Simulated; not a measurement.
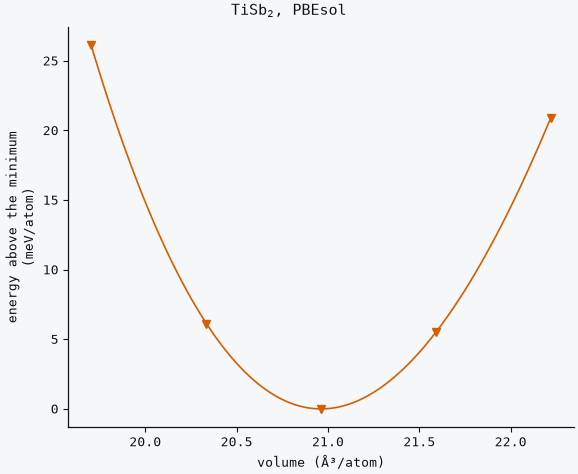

The picture above shows the energy above the minimum against volume for TiSb₂, space group I4/mcm (No. 140).

The given structure:
```
CELL_PARAMETERS angstrom
-3.31757 3.31757 2.85690
3.31757 -3.31757 2.85690
3.31757 3.31757 -2.85690
ATOMIC_POSITIONS crystal
Ti 0.25000 0.25000 0.00000
Ti 0.75000 0.75000 0.00000
Sb 0.65302 0.15302 0.80605
Sb 0.15302 0.34698 0.50000
Sb 0.34698 0.84698 0.19395
Sb 0.84698 0.65302 0.50000
```

Method: third-order Birch-Murnaghan fit to density functional energies at scaled volumes of the given relaxed cell, shape and atoms relaxed at each volume (as far as symmetry leaves them free); energies count from the fitted minimum; plane waves with PAW datasets, Γ-centred k mesh. Level: PBEsol, no spin polarisation.

```csv
setting,value
wave cutoff,420 eV
k mesh,8×8×8
occupations,Gaussian
smearing width,0.1 eV
```

From this curve and the settings, what does the calculation give for the pressure at the same points?

The pressure falls from 7.04 GPa at volume 19.705 Å³/atom to −5.05 GPa at 22.220 Å³/atom, and changes sign near 20.96 Å³/atom.

| volume (Å³/atom) | pressure (GPa) |
| --- | --- |
| 19.705 | 7.04 |
| 20.334 | 3.22 |
| 20.963 | −0.01 |
| 21.591 | −2.74 |
| 22.220 | −5.05 |

Wall-clock times with 6 atoms in the input, where recorded: PBEsol fixed-volume relaxation (4 runs), 53 to 58 s each; PBEsol cell relaxation, 95 s. They ran on 2 threads of Arm Neoverse V1. The times give a sense of scale, and aren't a controlled comparison. The hosts were shared, so the times are rough. The program was a development build.
